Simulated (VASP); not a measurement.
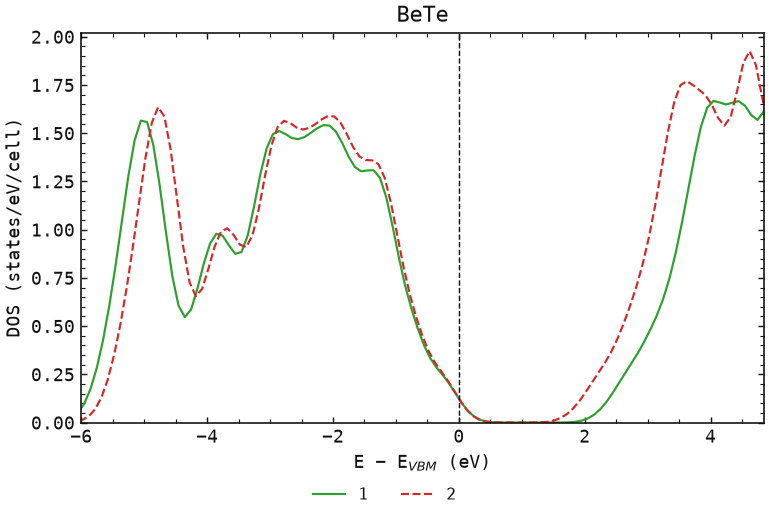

Total densities of states of zincblende BeTe, space group F-43m (No. 216), 2 atoms in the primitive cell (cubic a = 5.612 Å), by two methods on the same cell. The DOS curves are built from the levels of the k mesh with Gaussians 0.55 eV wide, which also blur the band edges; ripples of that width can come from the mesh. Each is counted from its own valence-band top.

Which curve is which? The methods: LDA, r2SCAN.

Answer. 1 is r2SCAN; 2 is LDA. r2SCAN gives a gap of 2.31 eV and LDA gives a gap of 1.84 eV.

Settings. r2SCAN: VASP PAW PBE potentials, release 64 (Be, Te), no spin polarisation, no spin-orbit coupling, 8×8×8 k mesh, 520 eV cutoff, Gaussian smearing of 0.03 eV (VASP 6.6.1). LDA: VASP PAW LDA potentials, release 64 (Be, Te), no spin polarisation, no spin-orbit coupling, 8×8×8 k mesh, 520 eV cutoff, Gaussian smearing of 0.03 eV (VASP 6.6.1).

Gaps are the smallest over all k points computed. Spin-orbit coupling is left out, which matters for Te. LDA, GGA and most meta-GGA functionals understate gaps. The cell was derived from a database entry in an earlier step, so it needn't be the measured one. r2SCAN: the PAW data sets were made with another functional.

Wall-clock times with 2 atoms in the input: LDA band structure, 36 s; r2SCAN band structure, 2.7 min. They ran on one MPI rank of Intel Xeon 6975P-C (Granite Rapids). Launch command: `mpirun -np 1 vasp_std > vasp.out`. This isn't a like-for-like benchmark. The hosts were shared, so the times are rough.
